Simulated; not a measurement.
Structure data:

```
Ti
1.0
     2.25765   -3.91036    0.00000
     0.00000    0.00000   -2.79879
    18.74202   10.82071    0.00000
Ti
12
Direct
  0.50000 0.00000 0.22897
  0.00000 0.00000 0.40966
  0.50000 0.00000 0.59034
  0.00000 0.00000 0.77103
  0.50000 0.50000 0.83126
  0.00000 0.50000 0.28920
  0.50000 0.50000 0.46989
  0.00000 0.50000 0.65057
  0.00000 0.50000 0.16874
  0.50000 0.50000 0.34943
  0.00000 0.50000 0.53011
  0.50000 0.50000 0.71080
```

> Give a crystallographic description of this input.

The element is titanium. The cell holds twelve atoms.

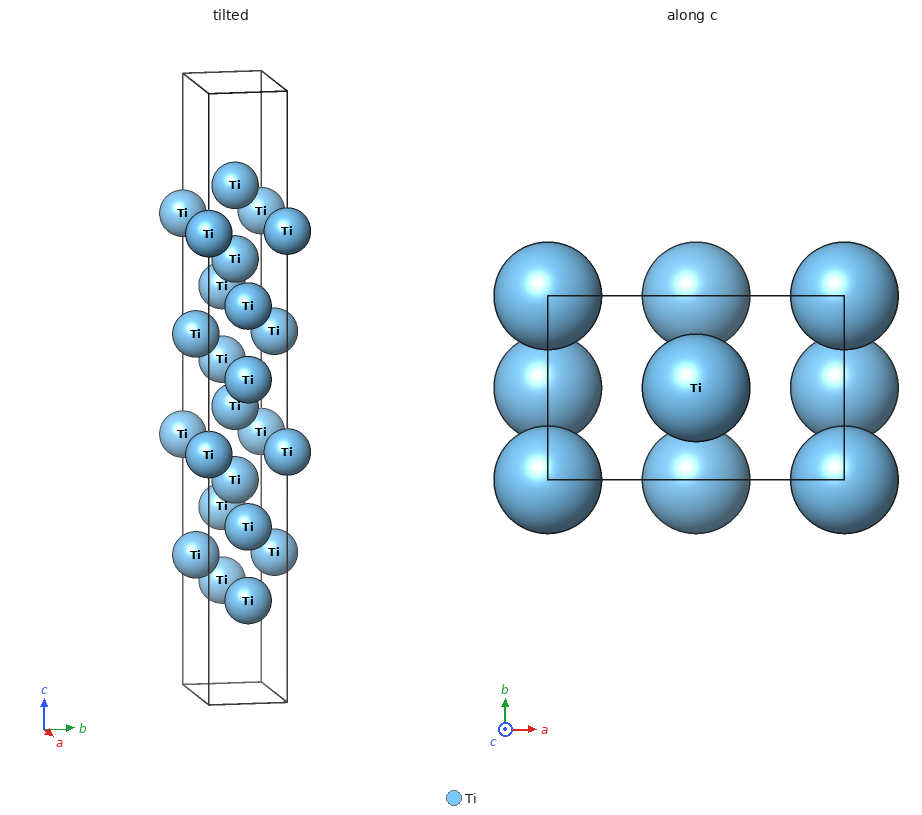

View slightly off an axis and along the c axis, drawn as a spheres-only model. The simulation cell is drawn as a box. Colours: titanium blue.

It derives from a structure listed in the Materials Project. The crystal was then opened or pressed together across a cut. It was the input of a calculation with the program.

Timing: the PBEsol single point behind this (12 atoms in its input) needed 94 s of wall time on 2 threads of Arm Neoverse V1, with a peak memory of 1.8 GiB. The host was shared with other jobs. The program was a development build.
